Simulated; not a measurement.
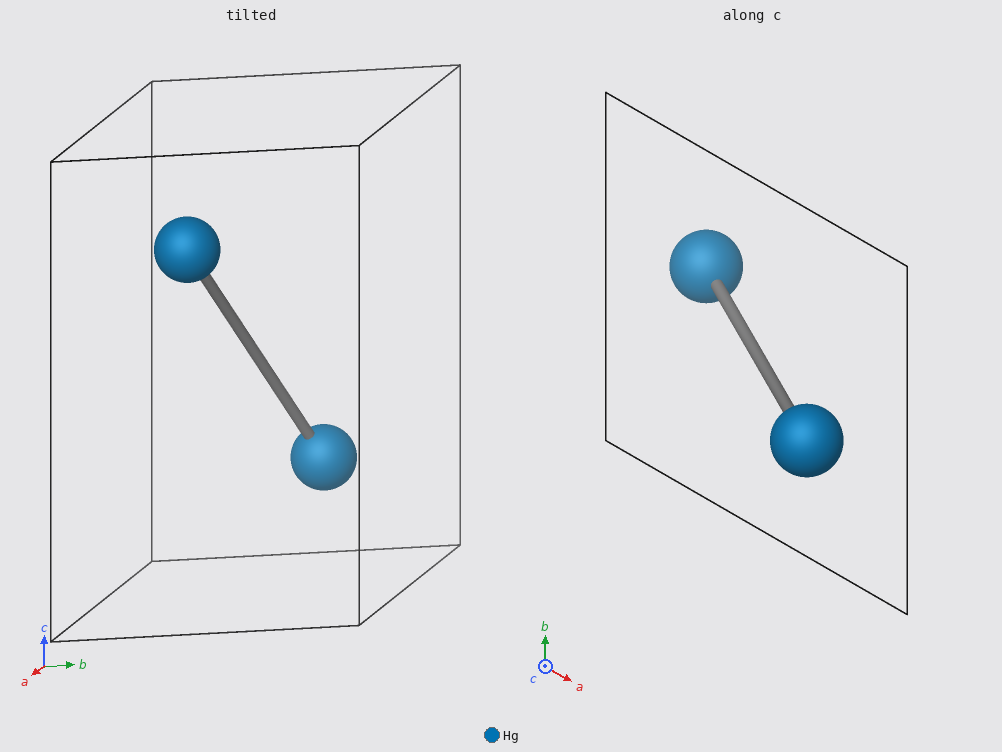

We look at a ball-and-stick model of the crystal slightly off an axis and along the c axis. One conventional unit cell is framed, with atoms on its boundary repeated.

The box has a = 3.511 Å, b = 3.511 Å, c = 5.566 Å, α = 90.00°, β = 90.00°, γ = 120.00°.

Question: How many atoms count towards one cell?

Answer: 2 (mercury), counting shared atoms by their share.

Question: Space group?

Answer: P6_3/mmc (No. 194), with Hg on 2c.

Question: Structure type?

Answer: Hexagonal close-packed (Mg type).

Question: Does the bonding give isolated units, chains, sheets or a framework?

Answer: The bonds build a three-dimensional framework.

The cell started as a structure listed in the Materials Project. The cell was then strained or its atoms displaced on purpose. A calculation with the program used it as input.

At this level of theory the cell isn't at rest (stretched, at -4 GPa), so its distances can differ from those at equilibrium, the more so the softer the solid.

Time and hardware: the LDA single point behind this (2 atoms in its input) needed 4.4 s of wall time on one thread (processor not recorded). The program was a development build.
